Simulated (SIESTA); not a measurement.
# A series of single points on CSO

System: CSO (R3m, 3 atoms in the cell).
Method: Kohn-Sham DFT of a periodic cell, PBE, PseudoDojo 0.4 standard, converted to PSML, no spin polarisation (SIESTA 5.4.2).

The 7 runs differ only in the geometry, by an even scaling of the cell at fixed fractional positions. The structure derives from a Materials Project entry.

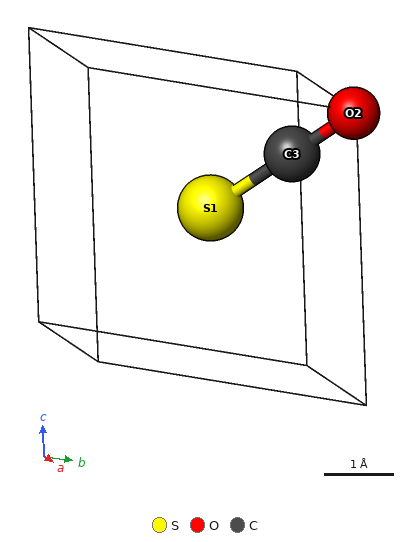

Figure 1. The structure of run 4 (ball-and-stick view of the cell of the calculation, seen slightly off an axis; atoms are numbered from 1 in the order of the input).

## The input of run 4
```
SystemName                      CSO
SystemLabel                     CSO
NumberOfSpecies                 3
NumberOfAtoms                   3
%block ChemicalSpeciesLabel
  1  16 S
  2   8 O
  3   6 C
%endblock ChemicalSpeciesLabel

UseStructFile                   true

%block kgrid.MonkhorstPack
    7   0   0  0.0
    0   7   0  0.0
    0   0   7  0.0
%endblock kgrid.MonkhorstPack
XC.Functional                   GGA
XC.Authors                      PBE
PAO.BasisSize                   DZP
PAO.EnergyShift                 0.003 Ry
Mesh.Cutoff                     800 Ry
OccupationFunction              FD
ElectronicTemperature           0.05 eV
MaxSCFIterations                120
SCF.MustConverge                false
SCF.Mixer.Method                Pulay
SCF.Mixer.Weight                0.25
SCF.Mixer.History               8
SCF.DM.Tolerance                5.0e-05
SCF.H.Tolerance                 1.0e-03 eV
WriteForces                     true
Charge.Mulliken                 end
```

## File CSO.STRUCT_IN of run 4
```
   3.2939890256     1.9017854506     2.0235195782
  -3.2939890256     1.9017854506     2.0235195782
   0.0000000000    -3.8035709013     2.0235195782
3
1  16    0.5410040000     0.5410040000     0.5410040000
2   8    0.9914930000     0.9914930000     0.9914930000
3   6    0.7977030000     0.7977030000     0.7977030000
```

Command:
```bash
siesta < CSO.fdf > CSO.out 2>&1
```

Lattice vectors (Å) and fractional positions of run 4:
```
   3.293989    1.901785    2.023520
  -3.293989    1.901785    2.023520
   0.000000   -3.803571    2.023520
S   0.541004  0.541004  0.541004
O   0.991493  0.991493  0.991493
C   0.797703  0.797703  0.797703
```

Run 2 differs from it as follows:
```diff
-   3.2939890256     1.9017854506     2.0235195782
-  -3.2939890256     1.9017854506     2.0235195782
-   0.0000000000    -3.8035709013     2.0235195782
+   3.2494702031     1.8760824964     1.9961713666
+  -3.2494702031     1.8760824964     1.9961713666
+   0.0000000000    -3.7521649929     1.9961713666
```

## Results, with one run withheld

| run | volume per atom (Å³) | free energy per atom, from the lowest run given (meV) | pressure (GPa) | gap on the mesh (eV) |
| --- | --- | --- | --- | --- |
| 1 | 23.831 | 54.74 | 7.55 | 5.14 |
| 2 | 24.338 | ? | ? | ? |
| 3 | 24.845 | 18.28 | 4.08 | 5.02 |
| 4 | 25.353 | 7.78 | 2.58 | 4.96 |
| 5 | 25.860 | 1.83 | 1.21 | 4.91 |
| 6 | 26.367 | 0.00 | −0.04 | 4.85 |
| 7 | 26.874 | 1.91 | −1.17 | 4.79 |

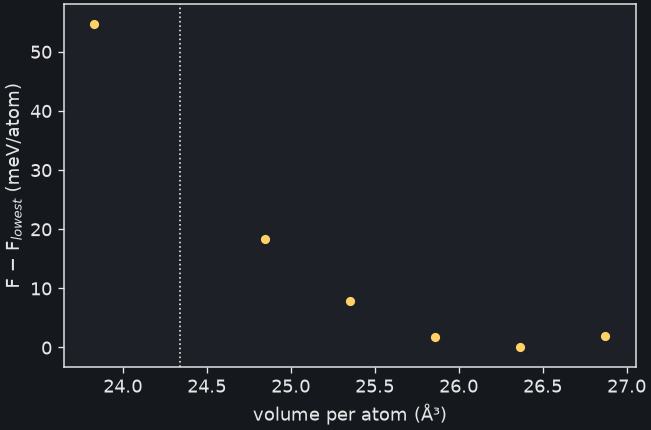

Figure 2. Free energy per atom of the runs given; the dotted line marks run 2.

What should run 2 give?

A cubic polynomial in V^(−2/3) (the Birch–Murnaghan form), fitted to the 6 runs given, misses them by under 0.01 meV per atom. With x = V^(−2/3) − 0.11546 Å⁻², it reads F = 5.7562 + 4533.3 x + 8.9191e+05 x² − 1.7945e+05 x³ (meV per atom). At run 2 it gives 33.76 meV per atom, and the run itself gives 33.76. The slope of the fit gives a pressure −dF/dV of 5.73 GPa there, and the run prints 5.74 GPa. The fit has its minimum at 26.354 Å³ per atom, where V d²F/dV² gives 61.6 GPa. Cell shape and fractional positions are held, so this is the stiffness under even scaling; the relaxed bulk modulus wasn't computed and can be far lower in a crystal of layers, chains or molecules like this one. The gap on the mesh goes, without turning, from 5.14 eV in run 1 to 4.79 eV in run 7; run 2 has 5.08 eV. These are gaps of this functional on this mesh, which can miss the band edges; they aren't the measured gap.

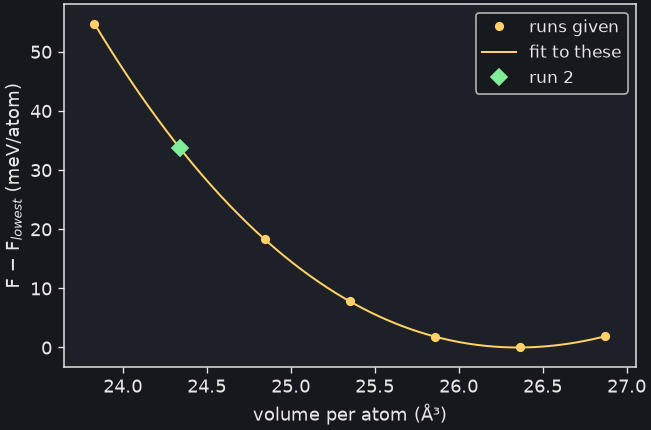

Figure 3. The fit and the withheld run.

## Some lines of the output (run 2)
```
[...]
outcell: Cell volume (Ang**3)        :     73.0152
stepf: Fermi-Dirac step function
siesta: Etot    =      -911.324157
siesta: FreeEng =      -911.324157
        iscf     Eharris(eV)        E_KS(eV)     FreeEng(eV)     dDmax    Ef(eV) dHmax(eV)
siesta: E_KS(eV) =             -912.4431
siesta: E_KS - E_eggbox =      -912.4431
siesta: Etot    =      -912.443140
siesta: FreeEng =      -912.443140
siesta:         Fermi =      -4.601530
siesta: Cell volume =         73.015248 Ang**3
    Orbital volume contribution        =           1.452248 eV
```

Notes: Points of doubt noted for this run: mulliken charges of long orbitals. With a small basis of atomic orbitals these values can differ much from converged plane-wave results.

Run times: 7 timed runs behind this (PBE single point; inputs of 3 atoms) took 82 s to 2.3 min of wall time each (median 91 s), on one thread of Intel Xeon at 2.5 GHz (Skylake/Cascade Lake). The hosts were shared, so the times are rough.
